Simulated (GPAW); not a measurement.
CaSi2

Input file:

```
from ase.dft.bandgap import bandgap
from ase.io import read, write
from ase.units import Bohr, GPa
from gpaw import GPAW, PW
from gpaw.elf import elf_from_dft_calculation

atoms = read('CaSi2.xyz')

calc = GPAW(mode=PW(510),
            xc='PBE',
            kpts={'size': (4, 4, 4), 'gamma': True},
            occupations={'name': 'fermi-dirac', 'width': 0.01},
            nbands=19,
            convergence={'density': 1e-05, 'energy': 1e-05},
            maxiter=150,
            txt='gpaw.txt')
atoms.calc = calc
energy = atoms.get_potential_energy()
forces = atoms.get_forces()
stress = atoms.get_stress()
calc.write('gs.gpw')
write('result.traj', atoms)
print(f'Energy: {energy:.6f} eV')
print('Forces (eV/A):')
print(forces.round(4))
print('Stress (GPa):', (stress / GPa).round(3))
print('Fermi level:', round(calc.get_fermi_level(), 4), 'eV')
print(f'Gap: {bandgap(calc)[0]:.4f} eV, direct: {bandgap(calc, direct=True)[0]:.4f} eV')

# fields on the real-space grid
write('density.cube', atoms, data=calc.get_pseudo_density() * Bohr**3)
write('potential.cube', atoms, data=calc.get_electrostatic_potential())
write('elf.cube', atoms, data=elf_from_dft_calculation(calc).data)
```

Run with:

```sh
OMP_NUM_THREADS=1 python run.py
```

Below, planes, directions and counts refer to the conventional cell (a = 3.84 Å, b = 3.84 Å, c = 15.84 Å, α = 90.00°, β = 90.00°, γ = 120.00°).

Space group R-3m; a structure from a database of computed crystals, not necessarily the ambient phase.

Level of theory: Kohn-Sham DFT of a periodic cell, PBE, GPAW PAW data sets (gpaw-data 1.2.1) in GPAW 26.7.0.

The density is the valence pseudo-density of a PAW calculation; it isn't the true density close to the nuclei.

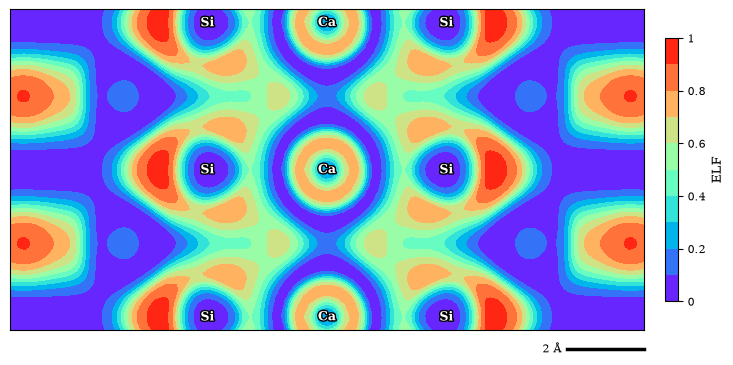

Figure 1. Electron localisation function on the (11̄0) plane of the conventional cell.

Describe what can be read from this map.

- The section cuts through Ca and Si sites.
- Ca–Si (3.12 Å): the ELF peaks at about 0.50 in the valence shell of Si, 1.1 Å from its nucleus, and drops to about 0.05 between the two atoms (no shared electron pair shows on this line).
- The features right at Ca lie inside the PAW spheres, where the map follows smoothed inner orbitals and isn't to be read closely.

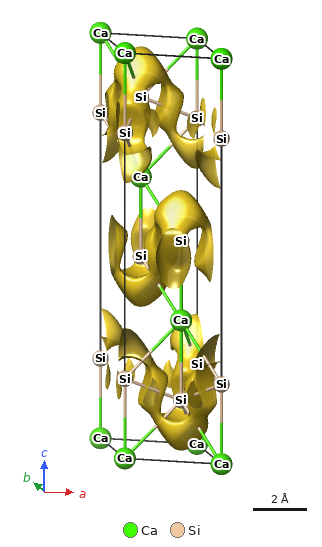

Figure 2. Isosurface of the ELF at 0.7 (yellow), seen slightly off an axis. Only the valence region is drawn (cores and ρ < 0.01 e/Å³ removed). Sticks mark near contacts.

Where are the electrons localised?

The surface consists of sheets that run through the cell in two directions, counted in one cell of 9 atoms. Regions shared between cells count once. Along the contacts the grid gives the following. Si–Si (2.41 Å): the ELF peaks at about 0.90 between the atoms. Ca–Si (3.10 Å): the ELF peaks at about 0.80 in the valence shell of Si, 1.1 Å from its nucleus, and is about 0.40 at the midpoint.

Timing: the GPAW run behind this (3 atoms in its input) took 18 s on one thread of Arm Neoverse V1. The host was shared with other jobs, which can slow a run.
